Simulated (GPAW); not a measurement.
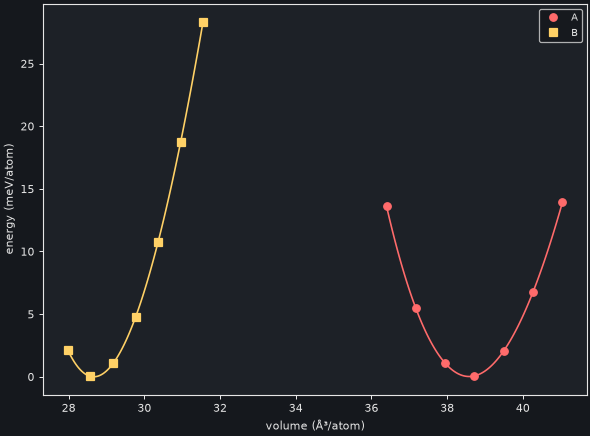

The figure compares two calculations of the energy against volume, each curve from its own zero. The first is for BaTe, space group Pm-3m (No. 221).

The cell holds 2 atoms.

Method: PAW DFT in plane waves, on a grid or in atomic orbitals, no spin polarisation; energies at scaled volumes of the given cell, shape and fractions fixed, counted from the fit's minimum, third-order Birch-Murnaghan fit (GPAW 26.7.0). Level: PBE.

| setting | value |
| --- | --- |
| k mesh | 6×6×6 |
| occupations | Fermi–Dirac |
| smearing width | 0.05 eV |
| potentials | GPAW PAW data sets (gpaw data 1.2.1) |
| wave cutoff | 600 eV |
| program settings | basis pw |

In the second, Ba is replaced by Sn on all its sites, which gives SnTe in the same structure. The second calculation uses k mesh 7×7×7.

Q: Which of A and B is the second calculation, and what did the change do?

A: B. The equilibrium volume falls from 38.58 to 28.66 Å³/atom (−26 %) and the bulk modulus rises from 31.7 to 39.3 GPa (+24 %).

V0 and the bulk modulus come from third-order Birch–Murnaghan fits.

Run times: of two timed runs behind this (PBE equation of state; inputs of 2 atoms), the shorter took 83 s of wall time and the longer 88 s, on one thread of Arm Neoverse V1. The hosts were shared with other jobs.
